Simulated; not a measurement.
**Single-point calculation of MgO**

- system: MgO (Fm-3m, 2 atoms in the cell)
- method: DFT PBEsol, scalar-relativistic, plane waves, PAW, no spin polarisation

The structure derives from an entry of the Crystallography Open Database.

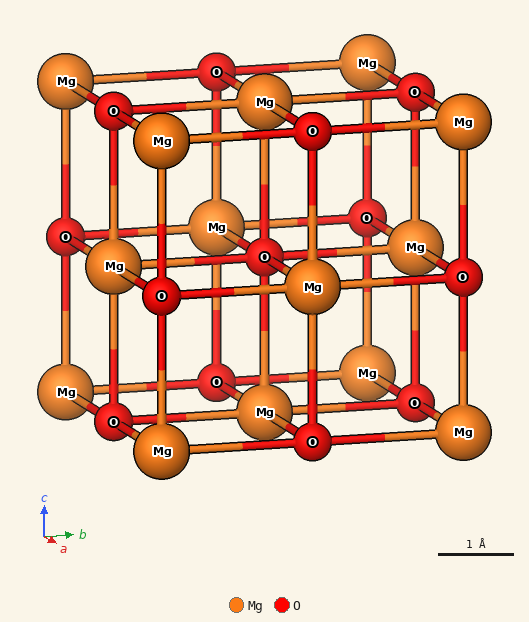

The input geometry (ball-and-stick view of the cell 4 times as large as that of the calculation, set on its symmetry axes, seen slightly off an axis). An atom can appear more than once, as a periodic image.

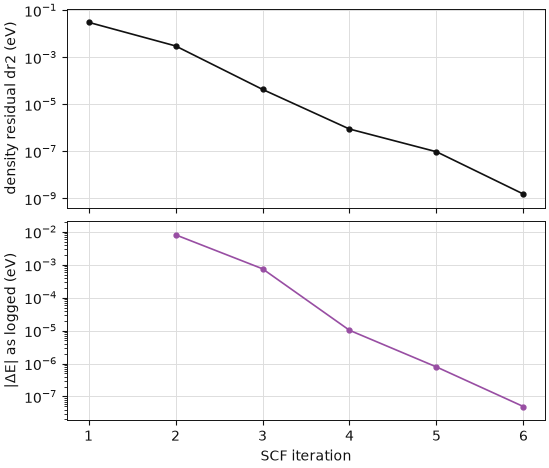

Convergence of the self-consistent field: density residual dr2 and size of the energy change against the SCF iteration. The residual falls at every step.

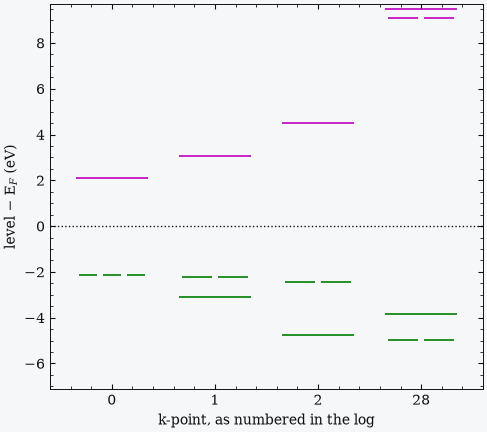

Kohn–Sham levels near the Fermi level (dotted) at the few k-points that the log prints; levels within 0.02 eV of each other stand side by side. Among these points the highest filled and lowest empty levels are 4.25 eV apart, which is the gap on the mesh.

The input and output of the run follow.

**The input**
```yaml
crystal:
  lattice:
    - [0.0, 2.13515, 2.13515]
    - [2.13515, 0.0, 2.13515]
    - [2.13515, 2.13515, 0.0]
  atoms:
    - { symbol: Mg, position: [0.0, 0.0, 0.0] }
    - { symbol: O, position: [0.5, 0.5, 0.5] }
basis:
  ecutwfc: 420
kpoints:
  mp_grid: { grid: [8, 8, 8] }
hamiltonian:
  xc: pbesol
scf:
  occupations: { method: gaussian, width: 0.1 }
output:
  forces: true
  stress: true
  eigenvalues: true
```

Run as:
```bash
dft run input.yaml --threads 2 --pin off --max-ram 5120MiB --backend cpu --events-out ev --progress --plain --runs-dir out
```

**Log**
```
Engine: dft, aarch64-unknown-linux-gnu
Pseudopotentials: kind: paw
Pseudopotential: Mg, paw, valence charge 10, recommended cutoff 420 eV (normal), Mg.paw
Pseudopotential: O, paw, valence charge 6, recommended cutoff 420 eV (normal), O.paw
Functional definition: PBEsol
  exchange = pbesol_x
  correlation = pbesol_c
Crystal: 2 atoms, lattice volume = 19.468 Å³
Basis set: ecut = 420 eV, 339 PW (Γ), exchange–correlation on 48×48×48 points (8 copies of the dense FFT grid, shifted against one another)
Bands: 12, of which v1, the nominal top of the filled ones, is band 8 counted from 1 (7 counted from 0)
Symmetry: 48 space group operations
Space group: Fm-3m (ITA 225), of the structure as read, at distance tolerance 2.7e-5 Å
k-points: 29 of 512
Non-local potential: Mg, projectors of the file, l = 0: 3, l = 1: 2, l = 2: 1
Non-local potential: O, projectors of the file, l = 0: 2, l = 1: 2, l = 2: 1
PAW form: soft (Blöchl's): semilocal exchange-correlation on the pseudo side does not see the compensation charge
PAW frozen core: Mg, regenerated for the run's functional, and the local potential with it (the file was generated under x = pbe(κ = 0.804, μ = 0.2195149727645171), c = pbe(β = 0.06672455060314922))
PAW frozen core: O, regenerated for the run's functional, and the local potential with it (the file was generated under x = pbe(κ = 0.804, μ = 0.2195149727645171), c = pbe(β = 0.06672455060314922))
PAW one-centre angular grid: Mg, 110 points (default); XC on 64 Gauss nodes
PAW one-centre angular grid: O, 110 points (default); XC on 64 Gauss nodes
Initial density: superposition of atomic densities (neutral atoms: chi_scale 0, normalization atom), corrected by the library's trained network
Initial wavefunctions: pseudopotential atomic-orbital guess
Functional: x = pbesol(κ = 0.804, μ = 0.12345679012345678), c = pbesol(β = 0.046)
SCF iter   1: F=—  HF=-2475.866138 eV  |F-HF|=—  |Δ(HF+E_count)|=         —  Δρ=1.40e-2  dr2=3.07e-2  ethr=1.77e-3  ⟨swp⟩=5.0  Hψ=1953  notcnv=0
preconditioner: auto → none  [insulator: Δε(μ)=4.123 eV  Ē_g=17.830 eV  σ=0.100 eV  W_gap=1.00  n_scr=8 (ndim 8)  ℏωp=23.8 eV  f_vac=0.000  D(μ)=0.00/eV (n_scr^D=0)  ε∞_Penn≈2.8]
SCF iter   2: F=—  HF=-2475.858039 eV  |F-HF|=—  |Δ(HF+E_count)|=   8.10e-3  Δρ=3.97e-3  dr2=3.04e-3  ethr=1.92e-4  ⟨swp⟩=1.7  Hψ=609  notcnv=0
SCF iter   3: F=—  HF=-2475.857287 eV  |F-HF|=—  |Δ(HF+E_count)|=   7.52e-4  Δρ=6.23e-4  dr2=4.32e-5  ethr=1.90e-5  ⟨swp⟩=2.0  Hψ=438  notcnv=0
SCF iter   4: F=—  HF=-2475.857277 eV  |F-HF|=—  |Δ(HF+E_count)|=   1.02e-5  Δρ=1.09e-4  dr2=8.91e-7  ethr=2.70e-7  ⟨swp⟩=2.6  Hψ=517  notcnv=0
iter 5 did not close the SCF: its close was put off for the readings that it lacked (scf_convergence_deferred on its scf_iter line)
SCF iter   5: F=-2475.857276 eV  HF=-2475.857276 eV  |F-HF|=1.10e-7  |Δ(HF+E_count)|=   7.86e-7  Δρ=3.57e-5  dr2=9.65e-8  ethr=5.57e-9  ⟨swp⟩=2.0  Hψ=493  notcnv=0
SCF iter   6: F=-2475.857276 eV  HF=-2475.857276 eV  |F-HF|=4.60e-10  |Δ(HF+E_count)|=   4.92e-8  Δρ=3.89e-6  dr2=1.53e-9  ethr=6.03e-10  ⟨swp⟩=2.7  Hψ=1368  notcnv=0
SCF 1 converged in 6 iterations: F = -2475.857276 eV  dr2 = 1.53e-9
  greatest PAW one-centre occupation: 1.000 electrons in one spin orbital (limit 2), on the Mg atom at site 0 (counted from 0), in its partial waves of l = 0
SCF converged after 6 iterations
Free energy (F): -2475.857276 eV
Harris-Foulkes:  -2475.857276 eV  (|F-HF|=4.60e-10)
Internal energy: -2475.857276 eV  (E = F + TS)
E sigma→0 (E₀):  -2475.857276 eV
Fermi energy:    9.639165 eV
--- Per-component energies (eV) ---
  E_band       = -300.555895
  E_kinetic    = 253.805122
  E_local      = -1626.823760  (includes V_loc(G=0)·N_el)
  E_nonlocal   = 143.674273
  E_hartree    = 561.849608
  E_xc         = -103.514505
  E_vxc        = -133.358736  (∫ρ·V_xc dr)
  E_paw        = -433.162198  (= ΣΔE_a)
  E_vpaw       = -61.553696  (= ΣTr[D̂ρ^β])
  E_aug_tail   = 0.002448  (compensation charges beyond the density's cutoff)
  E_ewald      = -1271.782415
  E_core_change = 0.094150  (= ΣΔE_core)
  E_smearing   = -0.000000  (= −TS)
  E_closure    = 0.000000  (closes the sum)
  Σ components = -2475.857276   (vs F -2475.857276, Δ=0.00e0)
--- Forces (eV/Å), atoms counted from 1 ---
  atom   1  Mg    -0.00000000     0.00000000     0.00000000
  atom   2  O      0.00000000    -0.00000000    -0.00000000
  max |Σ_I F_I| component: 1.74e-29 eV/Å
--- Stress (GPa, compression-positive) ---
       -5.755005       0.000000      -0.000000
       -0.000000      -5.755005       0.000000
       -0.000000      -0.000000      -5.755005
  P = ⅓ Tr σ = -5.7550 GPa (-57.550 kbar)
--- Band table (eV; the first three rows and the last of 29) ---
  k-point 0: bands = ["-64.4846", "-31.4030", "-31.4030", "-31.4030", "-9.4748", "7.5141", "7.5141", "7.5141", "11.7616", "22.9571", "22.9571", "22.9571"]
  k-point 1: bands = ["-64.4836", "-31.4142", "-31.4042", "-31.4042", "-9.3156", "6.5582", "7.4160", "7.4160", "12.6876", "21.2594", "23.2894", "23.2894"]
  k-point 2: bands = ["-64.4810", "-31.4409", "-31.4069", "-31.4069", "-8.9037", "4.8987", "7.1931", "7.1931", "14.1383", "19.6778", "23.7043", "23.7043"]
  k-point 28: bands = ["-64.4750", "-31.4478", "-31.4478", "-31.4300", "-7.9611", "4.6586", "4.6586", "5.7972", "18.7456", "18.7456", "19.1038", "22.3838"]
```

**Summary**

- outcome: converged
- space group (tolerance 0.01 Å): Fm-3m (225)
- electrons treated: 16
- free energy: −2475.8573 eV
- Fermi energy: 9.639 eV
- gap on the k-point mesh: 4.25 eV
- pressure: −5.76 GPa
- largest force (length of the vector): under 0.001 eV/Å
- hardware: 2 threads of Arm Neoverse V1, 24 GiB of memory available, shared host
- wall time: 0.51 s (CPU time 0.86 s)
- peak memory: 0.25 GiB

The cell is under a tension of 5.8 GPa at this level, so it is not at its volume of zero pressure.
